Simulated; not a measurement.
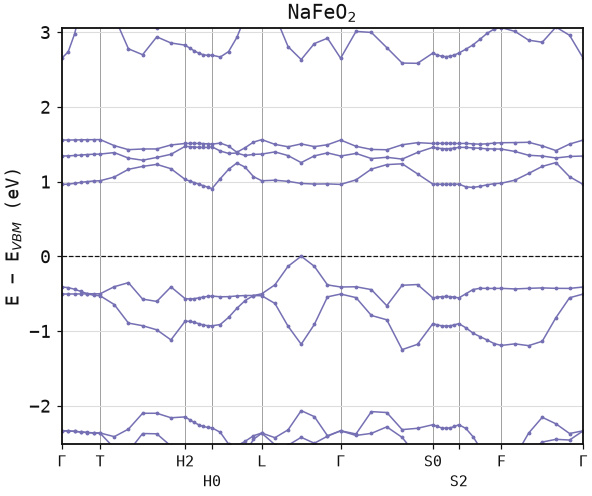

Band structure. Energies are counted from the top of the valence band. The path runs straight from each named point to the next. The path has few k points, so lines between them are rough.

**Which Bravais lattice do the labels of the path belong to?**

A rhombohedral lattice: the path Γ–T–H2–H0–L–Γ–S0–S2–F–Γ runs through the special points of its Brillouin zone.

System: NaFeO₂, space group R-3m (No. 166), 8 atoms in the cell; a = 10.88 Å, b = 3.05 Å, c = 5.65 Å, α = 90.00°, β = 27.48°, γ = 90.00°.

Method: DFT with r2SCAN, PAW plane waves, spin-polarised, 4×6×7 k mesh, 500 eV cutoff, Fermi-Dirac smearing of 0.1 eV.

**What does the band structure say about the gap?**

The material is gapped. The gap along this path is 0.91 eV and indirect, from the valence-band top between L and Γ to the conduction-band bottom at H0; the smallest direct gap is 0.97 eV, between L and Γ. Points of the k mesh off the path narrow it to 0.77 eV.

Gaps of Fe, Co and Ni magnets come out somewhat low on these PAW datasets. The run kept no symmetry, so the electronic state (orbital or magnetic order) can be less symmetric than the lattice. The cell is at 10 GPa in this functional.

Run time: the run behind this (8 atoms in its input) took 6.7 min of wall time on one thread (processor not recorded). The program was a development build.
